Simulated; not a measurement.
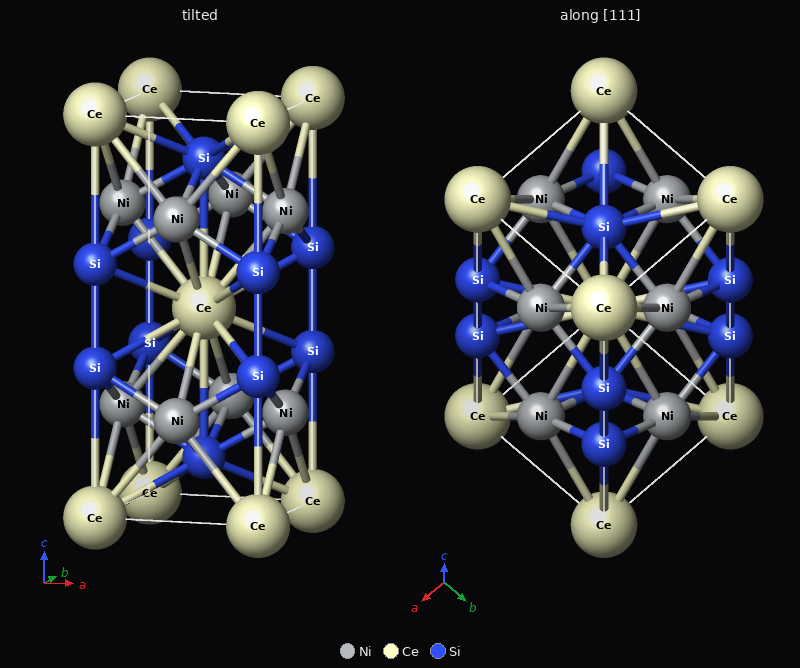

The image is a ball-and-stick drawing of a crystal, viewed slightly off an axis and along [111]. The conventional unit cell is outlined; an atom on or near a face, edge or corner is repeated at each equivalent position. Cell: a = 4.026 Å, b = 4.026 Å, c = 9.556 Å, α = 90.00°, β = 90.00°, γ = 90.00°.

- The stoichiometry is CeSi₂Ni₂.
- The lattice is body-centred tetragonal and the space group I4/mmm (No. 139).
- Type of structure: ThCr₂Si₂ type.
- The cell comprises 2 formula units: 2 Ce, 4 Si, 4 Ni.
- Each Ce has ten Si and eight Ni (about 3.1 to 3.5 Å to Si, 3.1 Å to Ni). Si bonds to five Ce, four Ni and one Si (about 3.1 to 3.5 Å to Ce, 2.3 Å to Ni, 2.5 Å to Si).
- The bonds build a three-dimensional framework.

Origin of the cell: a structure as deposited in the Crystallography Open Database. Earlier steps of the study may have refined or changed the cell and positions. It was set up as input for a calculation with the program.

The run behind this (5 atoms in its input) lasted 55 s of wall time on 2 threads of Intel Xeon 6975P-C (Granite Rapids), with a peak memory of 0.79 GiB. The host was shared with other jobs. The program was a development build.
